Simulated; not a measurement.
A structure file:

```yaml
crystal:
  lattice:
    - [3.85908, 0.00000, 0.00000]
    - [0.00000, 9.44977, 0.00000]
    - [0.00000, 0.00000, 23.90792]
  atoms:
    - { symbol: Ga, position: [0.00000, 0.33355, 0.31370] }
    - { symbol: P, position: [0.00000, 0.58344, 0.31376] }
    - { symbol: P, position: [0.50000, 0.25043, 0.36021] }
    - { symbol: Al, position: [0.50000, 0.00032, 0.36027] }
    - { symbol: Ga, position: [0.00000, 0.66709, 0.40684] }
    - { symbol: P, position: [0.00000, 0.91698, 0.40690] }
    - { symbol: P, position: [0.50000, 0.58397, 0.45334] }
    - { symbol: Al, position: [0.50000, 0.33386, 0.45340] }
    - { symbol: Ga, position: [0.00000, 0.00064, 0.49997] }
    - { symbol: P, position: [0.00000, 0.25053, 0.50003] }
    - { symbol: P, position: [0.50000, 0.91752, 0.54648] }
    - { symbol: Al, position: [0.50000, 0.66741, 0.54654] }
    - { symbol: Ga, position: [0.00000, 0.33418, 0.59310] }
    - { symbol: P, position: [0.00000, 0.58408, 0.59316] }
    - { symbol: P, position: [0.50000, 0.25106, 0.63961] }
    - { symbol: Al, position: [0.50000, 0.00096, 0.63967] }
    - { symbol: Ga, position: [0.00000, 0.66773, 0.68624] }
    - { symbol: P, position: [0.00000, 0.91762, 0.68630] }
```

What does this file describe?

Chemical formula Al$_{4}$Ga$_{5}$P$_{9}$. The cell comprises 1 formula unit: 4 Al, 5 Ga, 9 P. The numbers of neighbours within bonding distance are Al 3 to 4 (mean 3.8), Ga 2 to 4 (mean 3.4) and P 2 to 4 (mean 3.6). The contacts within bonding distance build Al4Ga5P9 layers parallel to (001).

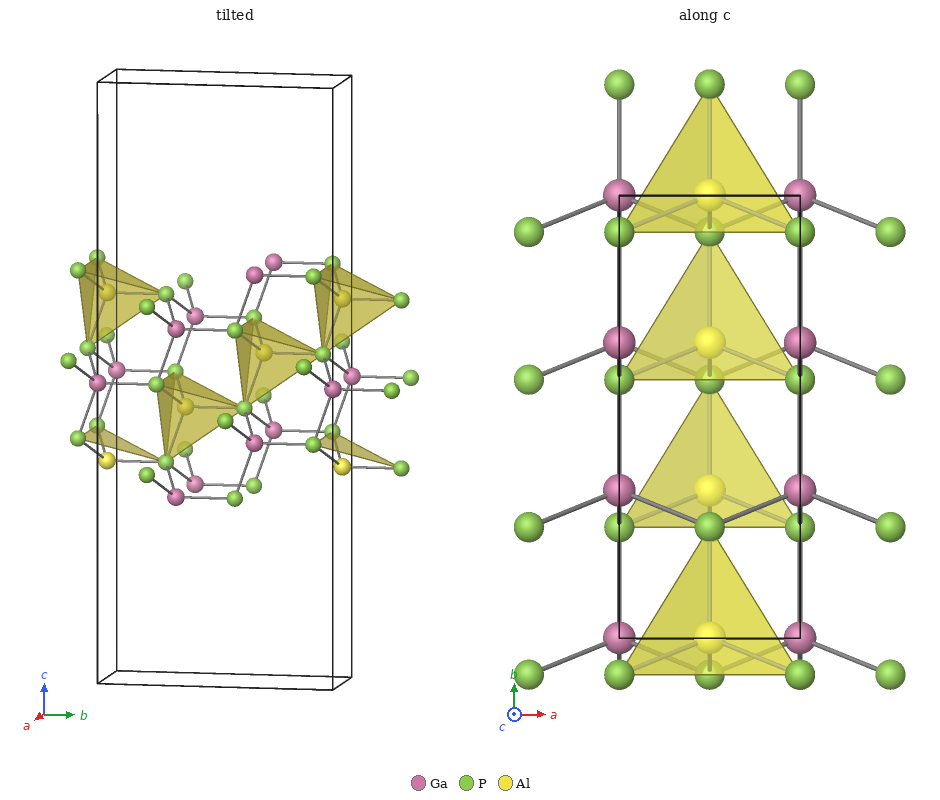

An orthographic polyhedral view of the structure, slightly off an axis and along the c axis. One simulation cell is framed, with atoms on its boundary repeated. A few atoms beyond the faces are included.

The structure comes from a structure based on an entry of the Materials Project, from which, or from its relaxed cell, a slab was cut. Earlier steps of the study, as a rule a relaxation of our own, may have changed the cell and positions, so they can lie some per cent off the listed ones. It went into a calculation with the program.

At this level of theory the run's own cell isn't at rest (forces up to 1.8 eV/Å), so its distances can differ from those at equilibrium, the more so the softer the solid.

Timing: the PBEsol single point behind this (18 atoms in its input) took 60 s (wall time) on 2 threads of AMD EPYC 7R43 (Zen 3), with a peak memory of 1.3 GiB. Command: `dft run input.yaml --threads 2 --pin off --max-ram 5120MiB --backend cpu --events-out ev --progress --plain --runs-dir out`. The host was shared, and the program was a development build.
